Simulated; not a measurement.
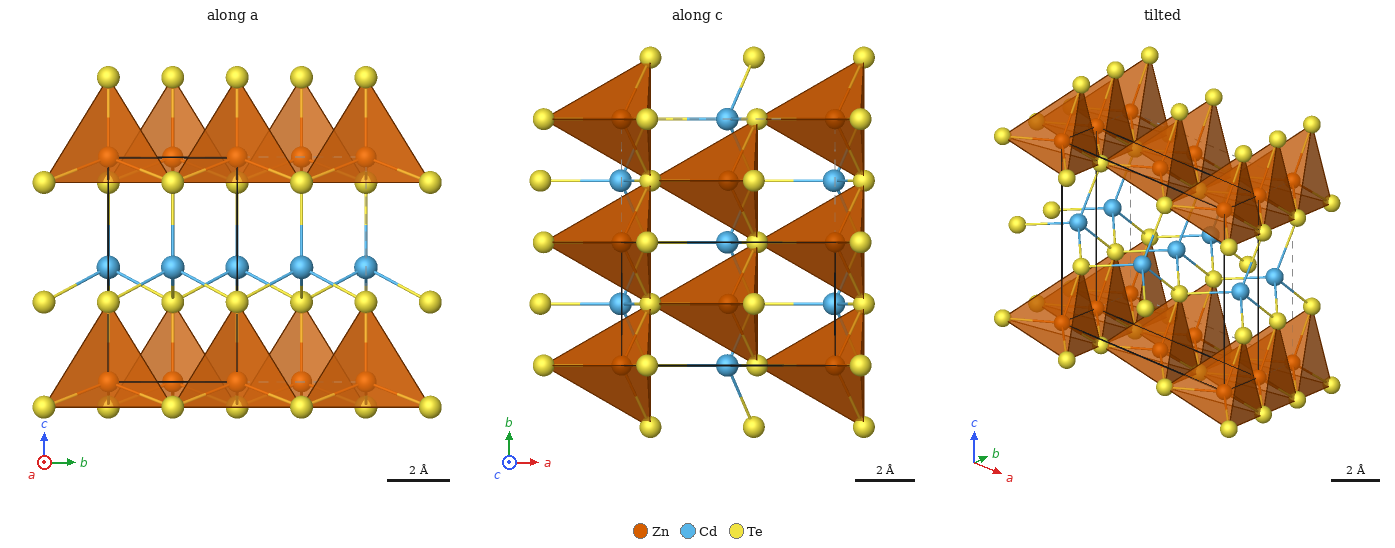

A polyhedral rendering, viewed along the a axis, along the c axis and slightly off an axis. The conventional unit cell (solid box) is repeated to 1×2×1 cells. Some atoms of the next cells are drawn as well.

State composition, symmetry and coordination.

- The solid is ZnCdTe2.
- The structure has Cm (No. 8) symmetry and a base-centred monoclinic lattice.
- Content of the cell: 2 Zn, 2 Cd, 4 Te (Z = 2).
- The polyhedra are ZnTe4 tetrahedra; they share corners.
- Each Zn atom is coordinated by four Te in a tetrahedral arrangement at about 2.6 to 2.7 Å. Cd is linked to four Te in a distorted tetrahedral arrangement at about 2.8 Å. Te takes two kinds of site: 2a with three Zn and one Cd in a tetrahedral arrangement (about 2.6 Å to Zn, 2.8 Å to Cd); 2a with three Cd and one Zn in a distorted tetrahedral arrangement (about 2.8 Å to Cd, 2.6 Å to Zn).
- The bonds build a three-dimensional framework.

The structure comes from a structure listed in the Materials Project. The cell was then strained or its atoms displaced on purpose. An electronic-structure calculation with the program was run on it.

Run time: the r2SCAN single point behind this (4 atoms in its input) took 20 s on 4 threads of Arm Neoverse V1, with a peak memory of 0.82 GiB. The command was `dft run input.yaml --threads 4 --pin off --max-ram 4608MiB --backend cpu --events-out ev --progress --plain --runs-dir out`. The host was shared with other jobs. The program was a development build.
